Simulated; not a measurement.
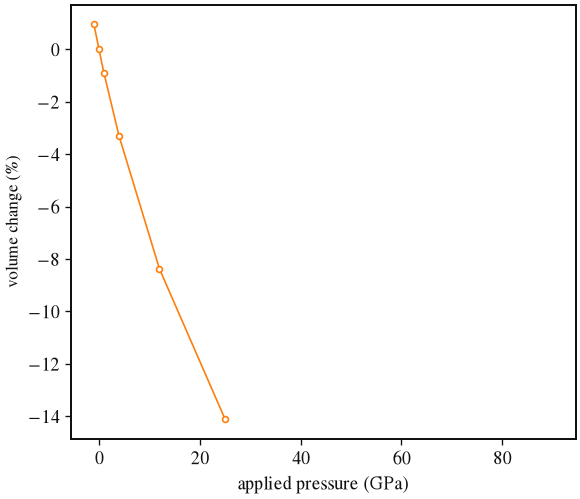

Plotted: volume change against applied pressure for Sn₂Ir, space group Fm-3m (No. 225).

Starting cell:
```yaml
crystal:
  lattice:
    - [0.00000, 3.21800, 3.21800]
    - [3.21800, 0.00000, 3.21800]
    - [3.21800, 3.21800, 0.00000]
  atoms:
    - { symbol: Sn, position: [0.25000, 0.25000, 0.25000] }
    - { symbol: Sn, position: [0.75000, 0.75000, 0.75000] }
    - { symbol: Ir, position: [0.00000, 0.00000, 0.00000] }
```

Computed with an electronic-structure code: volume, enthalpy and cell of a crystal along a series of hydrostatic pressures at zero temperature, keeping its symmetry; changes are against the given cell; the k mesh follows the cell and the gap; plane waves with PAW datasets, Γ-centred k mesh. Level: PBE, no spin polarisation.

```json
{"setting": "wave cutoff", "value": "420 eV"}
{"setting": "occupations", "value": "Gaussian"}
{"setting": "k mesh at zero pressure", "value": "12×12×12"}
{"setting": "smearing width at zero pressure", "value": "0.1 eV"}
```

The points at applied pressure 50 GPa and 90 GPa are left out of the plot. What values does the calculation give there?

| applied pressure (GPa) | volume change (%) |
| --- | --- |
| 50 | −21.50 |
| 90 | −28.91 |

Note: far from the equilibrium volume.

Timing: 8 timed runs behind this (inputs of 3 atoms) needed 15 to 40 s of wall time each (median 27 s), on one thread of Arm Neoverse V1 (where recorded). Of these: PBE cell relaxation, 40 s. Launch command of the longest: `dft run input.yaml --threads 1 --pin off --max-ram 2560MiB --backend cpu --events-out ev --progress --plain --runs-dir out`. Some hosts were shared, so the times are rough. The program was a development build.
